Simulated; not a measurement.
**Two runs on Ge**

System: Ge (1 atom in the cell).
Method of the first run: DFT, PBEsol, plane waves, PAW, no spin polarisation.

The structure derives from a Materials Project entry. Text and figures count atoms from 1; the logs count them from 0 in places.

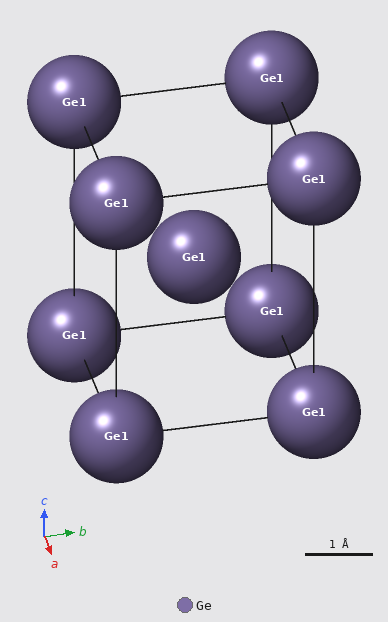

The structure as given in the input (spheres-only view of the cell 2 times as large as that of the calculation, set on its symmetry axes, seen at an oblique angle; atoms are numbered from 1 in the order of the input).

### Input, the first run
```yaml
crystal:
  lattice:
    - [-0.0629508158, 2.098360525, 2.098360525]
    - [2.098360525, -0.0629508158, 2.098360525]
    - [2.0354097092, 2.0354097092, 0.0]
  atoms:
    - { symbol: Ge, position: [0.0, 0.0, 0.0] }
basis:
  ecutwfc: 420
kpoints:
  mp_grid: { grid: [20, 20, 20] }
hamiltonian:
  xc: pbesol
scf:
  occupations: { method: gaussian, width: 0.15 }
  convergence: { dr2_threshold: 1.0e-09 }
output:
  forces: true
  eigenvalues: true
  stress: true
```

Command:
```bash
dft run input.yaml --threads 1 --pin off --max-ram 1228MiB --backend cpu --events-out ev --progress --plain --runs-dir out
```

Hardware: 1 thread of an x86-64 CPU, shared host.

### Output, shortened to warnings, some set-up lines, iterations and results (the first run)
```
Warning: output.stress: scf.convergence.dr2_threshold = 1e-9 eV is looser than the 1e-10 eV advised for a printed stress (1e-10 eV for each atom of the cell: 1). What an SCF threshold leaves in a stress goes as its square root, and in the free energy as the threshold itself, and one threshold admits the most on a small cell: of the crystals measured, under no hybrid functional and no lock of the …
Basis set: ecut = 420 eV, 339 PW (Γ), exchange–correlation on 40×40×40 points (8 copies of the dense FFT grid, shifted against one another)
Symmetry: 8 space group operations
k-points: 1166 of 8000
Initial density: superposition of atomic densities (neutral atoms: chi_scale 0, normalization atom), corrected by the library's trained network
[...]
SCF iter   1: F=—  HF=-4253.218276 eV  |F-HF|=—  |Δ(HF+E_count)|=         —  Δρ=1.69e-3  dr2=1.82e-4  ethr=1.77e-3  ⟨swp⟩=5.0  Hψ=69139  notcnv=0
SCF iter   2: F=—  HF=-4253.217959 eV  |F-HF|=—  |Δ(HF+E_count)|=   3.18e-4  Δρ=6.40e-4  dr2=2.84e-5  ethr=1.30e-6  ⟨swp⟩=2.0  Hψ=30054  notcnv=0
SCF iter   3: F=—  HF=-4253.217963 eV  |F-HF|=—  |Δ(HF+E_count)|=   3.77e-6  Δρ=2.52e-4  dr2=4.46e-6  ethr=2.03e-7  ⟨swp⟩=1.0  Hψ=12589  notcnv=0
SCF iter   4: F=—  HF=-4253.217964 eV  |F-HF|=—  |Δ(HF+E_count)|=   1.45e-6  Δρ=7.81e-6  dr2=5.65e-9  ethr=3.19e-8  ⟨swp⟩=1.3  Hψ=13682  notcnv=0
SCF iter   5: F=—  HF=-4253.217964 eV  |F-HF|=—  |Δ(HF+E_count)|=   2.02e-7  Δρ=2.46e-6  dr2=4.37e-10  ethr=4.03e-11  ⟨swp⟩=2.0  Hψ=20786  notcnv=0
SCF iter   6: F=-4253.217964 eV  HF=-4253.217964 eV  |F-HF|=6.37e-12  |Δ(HF+E_count)|=  4.21e-10  Δρ=1.76e-7  dr2=6.83e-12  ethr=3.12e-12  ⟨swp⟩=2.5  Hψ=42359  notcnv=0
SCF 1 converged in 6 iterations: F = -4253.217964 eV  dr2 = 6.83e-12
SCF converged after 6 iterations
Free energy (F): -4253.217964 eV
Harris-Foulkes:  -4253.217964 eV  (|F-HF|=6.37e-12)
Internal energy: -4253.212442 eV  (E = F + TS)
E sigma→0 (E₀):  -4253.215203 eV
Entropy (-TS):   -0.005522 eV (-5.522 meV/atom)
Fermi energy:    11.389047 eV
--- Per-component energies (eV) ---
  E_band       = -110.063195
  E_kinetic    = 110.667647
  E_local      = -2112.299251  (includes V_loc(G=0)·N_el)
  E_nonlocal   = 416.521364
  E_hartree    = 923.024979
  E_xc         = -75.311937
  E_vxc        = -65.028030  (∫ρ·V_xc dr)
  E_paw        = -1975.167367  (= ΣΔE_a)
  E_vpaw       = -305.975083  (= ΣTr[D̂ρ^β])
  E_aug_tail   = 0.000324  (compensation charges beyond the density's cutoff)
  E_ewald      = -1541.566136
  E_core_change = 0.917936  (= ΣΔE_core)
  E_smearing   = -0.005522  (= −TS)
  E_closure    = -0.000000  (closes the sum)
  Σ components = -4253.217964   (vs F -4253.217964, Δ=0.00e0)
--- Forces (eV/Å), atoms counted from 1 ---
  atom   1  Ge    -0.00000000     0.00000000     0.00000000
  max |Σ_I F_I| component: 1.23e-32 eV/Å
--- Stress (GPa, compression-positive) ---
        0.367693       1.212659       0.000000
        1.212659       0.367693       0.000000
        0.000000       0.000000       0.616295
  P = ⅓ Tr σ = 0.4506 GPa (4.506 kbar)
```

The input of the second run differs as follows (lines with − go, lines with + come):
```diff
-  xc: pbesol
+  xc: lda
-  convergence: { dr2_threshold: 1.0e-09 }
```

What does this change do to the results?

The total energies belong to different methods, so their difference says nothing on which is more stable or more accurate. The pressure goes from 0.45 to −1.15 GPa. The functional changes from PBEsol to LDA. Along LDA, PBEsol, PBE and RPBE the binding weakens and the preferred volume grows, so the same cell is under more pressure with the later ones. The number of SCF iterations is the same.

### Output, shortened to warnings, some set-up lines, iterations and results (the second run)
```
Basis set: ecut = 420 eV, 339 PW (Γ)
Symmetry: 8 space group operations
k-points: 1166 of 8000
Initial density: superposition of atomic densities (neutral atoms: chi_scale 0, normalization atom), corrected by the library's trained network
[...]
SCF iter   1: F=—  HF=-4215.405719 eV  |F-HF|=—  |Δ(HF+E_count)|=         —  Δρ=5.70e-3  dr2=3.25e-3  ethr=1.77e-3  ⟨swp⟩=5.0  Hψ=70165  notcnv=0
SCF iter   2: F=—  HF=-4215.404535 eV  |F-HF|=—  |Δ(HF+E_count)|=   1.18e-3  Δρ=3.18e-3  dr2=1.35e-3  ethr=2.32e-5  ⟨swp⟩=1.0  Hψ=22228  notcnv=0
SCF iter   3: F=—  HF=-4215.404044 eV  |F-HF|=—  |Δ(HF+E_count)|=   4.91e-4  Δρ=6.60e-4  dr2=3.20e-5  ethr=9.67e-6  ⟨swp⟩=2.0  Hψ=15121  notcnv=0
SCF iter   4: F=—  HF=-4215.403991 eV  |F-HF|=—  |Δ(HF+E_count)|=   5.33e-5  Δρ=1.37e-4  dr2=2.08e-6  ethr=2.29e-7  ⟨swp⟩=2.0  Hψ=20765  notcnv=0
SCF iter   5: F=—  HF=-4215.403990 eV  |F-HF|=—  |Δ(HF+E_count)|=   1.36e-6  Δρ=2.90e-5  dr2=1.26e-7  ethr=1.49e-8  ⟨swp⟩=2.0  Hψ=20761  notcnv=0
SCF iter   6: F=-4215.403990 eV  HF=-4215.403990 eV  |F-HF|=2.63e-8  |Δ(HF+E_count)|=   9.17e-8  Δρ=1.10e-5  dr2=1.72e-8  ethr=7.14e-10  ⟨swp⟩=5.2  Hψ=54292  notcnv=0
SCF 1 converged in 6 iterations: F = -4215.403990 eV  dr2 = 1.72e-8
SCF converged after 6 iterations
Free energy (F): -4215.403990 eV
Harris-Foulkes:  -4215.403990 eV  (|F-HF|=2.63e-8)
Internal energy: -4215.398437 eV  (E = F + TS)
E sigma→0 (E₀):  -4215.401214 eV
Entropy (-TS):   -0.005552 eV (-5.552 meV/atom)
Fermi energy:    11.193567 eV
--- Per-component energies (eV) ---
  E_band       = -113.767693
  E_kinetic    = 111.177075
  E_local      = -2115.951382  (includes V_loc(G=0)·N_el)
  E_nonlocal   = 417.758269
  E_hartree    = 924.052064
  E_xc         = -75.626110
  E_vxc        = -65.538590  (∫ρ·V_xc dr)
  E_paw        = -1937.150850  (= ΣΔE_a)
  E_vpaw       = -309.325356  (= ΣTr[D̂ρ^β])
  E_aug_tail   = 0.000306  (compensation charges beyond the density's cutoff)
  E_ewald      = -1541.566136
  E_core_change = 1.908326  (= ΣΔE_core)
  E_smearing   = -0.005552  (= −TS)
  E_closure    = -0.000000  (closes the sum)
  Σ components = -4215.403990   (vs F -4215.403990, Δ=0.00e0)
--- Forces (eV/Å), atoms counted from 1 ---
  atom   1  Ge     0.00000000     0.00000000     0.00000000
  max |Σ_I F_I| component: 1.54e-33 eV/Å
--- Stress (GPa, compression-positive) ---
       -1.206542       1.083576       0.000000
        1.083576      -1.206542       0.000000
        0.000000       0.000000      -1.042640
  P = ⅓ Tr σ = -1.1519 GPa (-11.519 kbar)
```

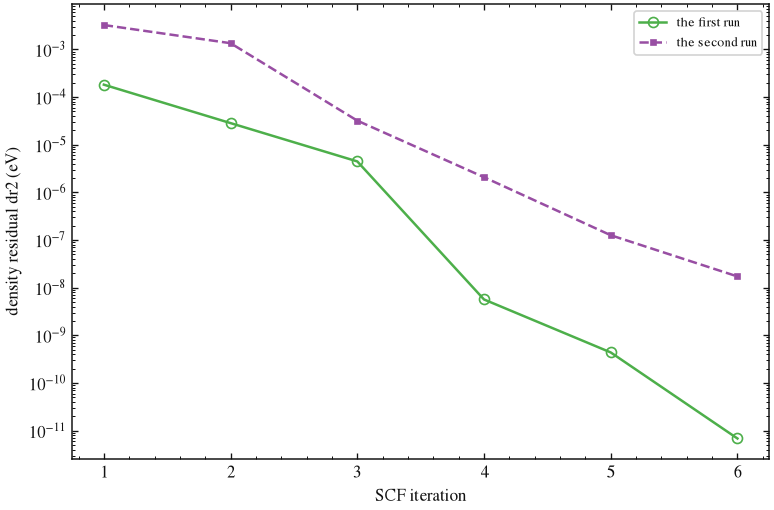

Convergence of the two runs: density residual dr2 against the SCF iteration. The first run takes 6 iterations in all, and the second run takes 6.

### The two runs side by side

| quantity | the first run | the second run |
| --- | --- | --- |
| outcome | converged | converged |
| free energy per atom (eV) | −4253.2180 | −4215.4040 |
| energy per atom, smearing taken to zero (eV) | −4253.2152 | −4215.4012 |
| gap on the mesh (eV) | 0.00 | 0.00 |
| pressure (GPa) | 0.45 | −1.15 |
| largest force (eV/Å) | 0.000 | 0.000 |
| SCF iterations | 6 | 6 |
| irreducible k-points | 1166 | 1166 |
| plane waves at Γ | 339 | 339 |
| wall time (shared host) | 15 s | 20 s |

For the first run: Warnings: the SCF threshold is looser than advised for the printed stress.
